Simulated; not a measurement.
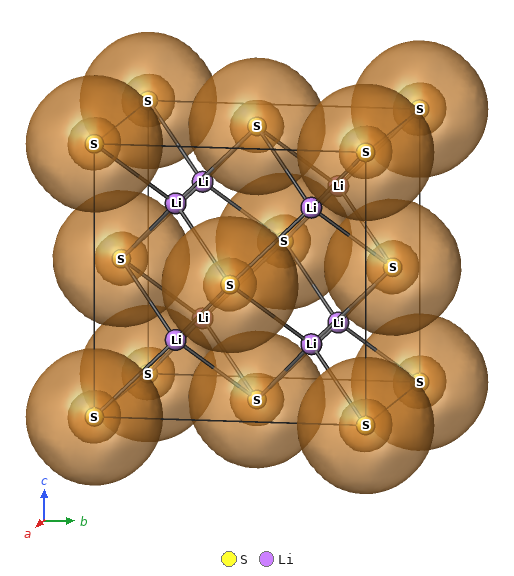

The picture shows: Li2S. Isosurface of the ELF at 0.7 (orange), seen slightly off an axis. Core shells and regions of very low density are left out. Sticks mark near contacts.

Space group Fm-3m.

Method: Kohn-Sham DFT of a periodic cell, RPBE with D4, built-in PAW.

In a PAW calculation such maps are meaningful between the atoms, not at the nuclei.

```
CELL_PARAMETERS angstrom
5.65468 0.00000 0.00000
0.00000 5.65468 0.00000
0.00000 0.00000 5.65468
ATOMIC_POSITIONS crystal
S 0.00000 0.00000 0.00000
S 0.50000 0.50000 0.00000
S 0.50000 0.00000 0.50000
S 0.00000 0.50000 0.50000
Li 0.75000 0.25000 0.25000
Li 0.25000 0.75000 0.25000
Li 0.25000 0.25000 0.75000
Li 0.75000 0.75000 0.75000
Li 0.25000 0.25000 0.25000
Li 0.75000 0.75000 0.25000
Li 0.75000 0.25000 0.75000
Li 0.25000 0.75000 0.75000
```

Q: Where are the electrons localised?

A: The ELF exceeds this value in four regions wrapped around S (the valence shell of each), counted in one cell of 12 atoms. Regions shared between cells count once. Along the contacts the grid gives the following. Li–S (2.45 Å): the ELF peaks at about 0.85 in the valence shell of S, 0.9 Å from its nucleus, and falls to about 0 next to Li: a largely ionic contact.

Q: Metal or insulator at this level of theory?

A: It is gapped, with a Kohn–Sham gap of 3.5 eV on the k-point mesh, an upper bound to the gap of this method.

Time and hardware: the RPBE+D4 cell relaxation behind this (3 atoms in its input) took 1.1 s of wall time on 2 threads of AMD EPYC 9R45 (Zen 5), with a peak memory of 0.38 GiB. Command: `dft run input.yaml --threads 2 --pin off --max-ram 5632MiB --backend cpu --events-out ev --progress --plain --runs-dir out`. The host was shared, so the time is rough. The program was a development build.
